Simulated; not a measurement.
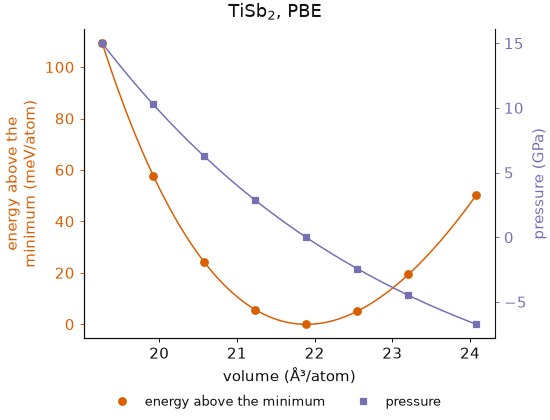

The plot gives the computed energy above the minimum and pressure against volume for TiSb₂, space group I4/mcm (No. 140).

Cell as given: a = 5.572 Å, b = 5.572 Å, c = 5.572 Å, α = 105.76°, β = 105.76°, γ = 117.17°; 6 atoms.

Calculation: third-order Birch-Murnaghan fit to density functional energies at scaled volumes of the given relaxed cell, shape and atoms relaxed at each volume (as far as symmetry leaves them free); energies count from the fitted minimum; plane waves with PAW datasets, Γ-centred k mesh. Level: PBE, no spin polarisation.

wave cutoff 420 eV; k mesh 8×8×8; occupations Gaussian; smearing width 0.1 eV.

### How stiff is the solid, and where is its volume at rest?

A third-order Birch–Murnaghan fit gives V0 = 21.89 Å³/atom, B0 = 87.8 GPa and B′ = 4.5.

### What does the pressure do across the range?

It falls from 15.01 GPa at volume 19.266 Å³/atom to −6.73 GPa at 24.083 Å³/atom, and changes sign near 21.89 Å³/atom.

### Is there a gap?

No, the levels on the k mesh show a metal at every point.

Wall-clock times with 6 atoms in the input, where recorded: PBE fixed-volume relaxation (7 runs), 66 to 86 s each; PBE cell relaxation, 99 s. They ran on one thread of Arm Neoverse V2. Each time covers all that its run computed. The hosts were shared, and the program was a development build.
